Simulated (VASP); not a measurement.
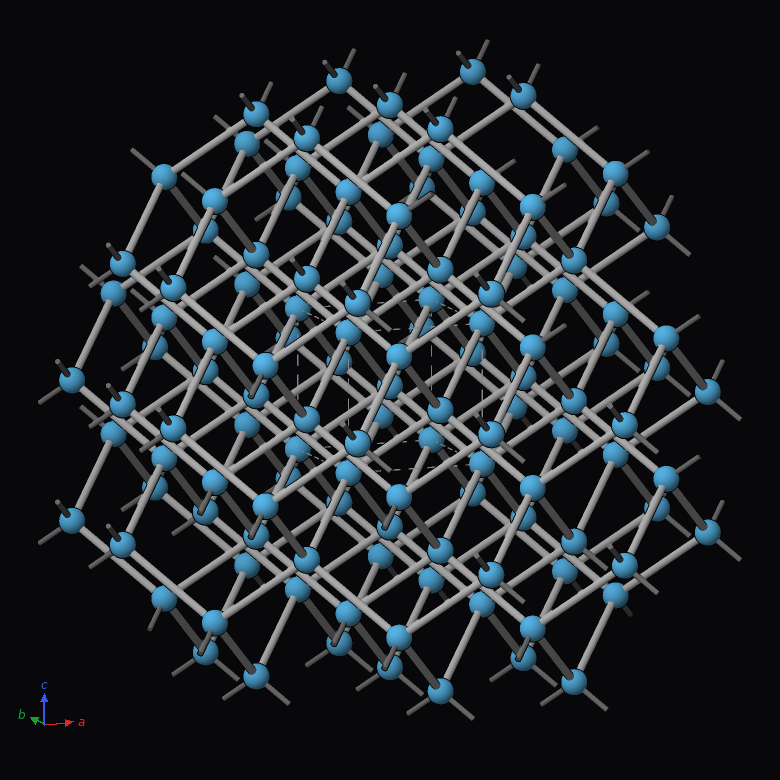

A cut-out of a periodic net derived from a crystal structure. Nodes are coloured by topological kind. Short stubs are edges that leave the cut-out.

Describe the net.

Answer. A uninodal 4-connected, three-periodic net, with two interpenetrating copies. It is the dia net, known from diamond, zinc blende and cristobalite.

Give point symbol and coordination sequence.

Answer. 6^6, sequence 4, 12, 24, 42, 64, 92.

The net was derived as follows. Cu₂O (space group Pn-3m, No. 224): coordinates from a relaxation with VASP Kohn-Sham DFT of a periodic cell, PBE with D4, VASP PAW PBE potentials, recommended in VASP. Bonds are taken as Cu–O below 2.1 Å; no other contact counts. Atoms with one bond or none are removed and atoms with two bonds are replaced by edges, until no such atom is left. O is a 4-connected node. Cu becomes part of the edges.

The PBE+D4 cell relaxation behind this (6 atoms in its input) took 2.4 min (wall time) on one MPI rank of Intel Xeon Platinum 8488C (Sapphire Rapids). The host was shared, so the time is rough.
